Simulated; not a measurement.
The compound is ZnSiP₂ (space group I-42d, No. 122), taken as the input geometry of an electronic-structure calculation (not necessarily at equilibrium).

```cif
data_structure
_symmetry_space_group_name_H-M 'I-42d'
_symmetry_Int_Tables_number 122
_cell_length_a 5.3734
_cell_length_b 5.3734
_cell_length_c 10.4601
_cell_angle_alpha 90.000
_cell_angle_beta 90.000
_cell_angle_gamma 90.000
_cell_volume 302.02
loop_
_atom_site_label
_atom_site_type_symbol
_atom_site_symmetry_multiplicity
_atom_site_Wyckoff_symbol
_atom_site_fract_x
_atom_site_fract_y
_atom_site_fract_z
_atom_site_occupancy
Zn1 Zn 4 a 0.00000 0.00000 0.00000 1
Si1 Si 4 b 0.50000 0.50000 0.00000 1
P1 P 8 d 0.26730 0.25000 0.12500 1
```

Bonds are taken as P–Si below 2.5 Å and P–Zn below 2.7 Å; no other contact counts. Simplification: prune 0- and 1-connected atoms, fold 2-connected ones into links.

What net does this leave?

The result is a uninodal 4-connected, three-periodic net: Zn, Si and P are 4-connected nodes. It is the dia net, known from diamond, zinc blende and cristobalite. It is a single net, without interpenetration.

| node | links | point symbol | coordination sequence |
| --- | --- | --- | --- |
| Zn, Si and P | 4 | 6⁶ | 4 12 24 42 |

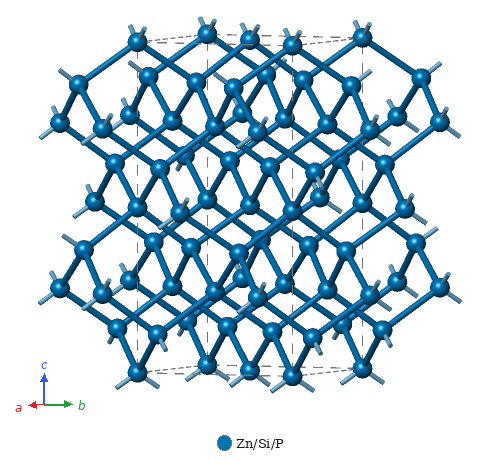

Nodes are coloured by topological kind. Edges to nodes outside the piece are drawn as stubs.

Run time: the PBE single point behind this (8 atoms in its input) needed 14 s on one thread of AMD EPYC 9R45 (Zen 5), with a peak memory of 0.59 GiB. The command was `dft run input.yaml --threads 1 --pin off --max-ram 2560MiB --backend cpu --events-out ev --progress --plain --runs-dir out`. The host was shared, so the time is rough. The program was a development build.
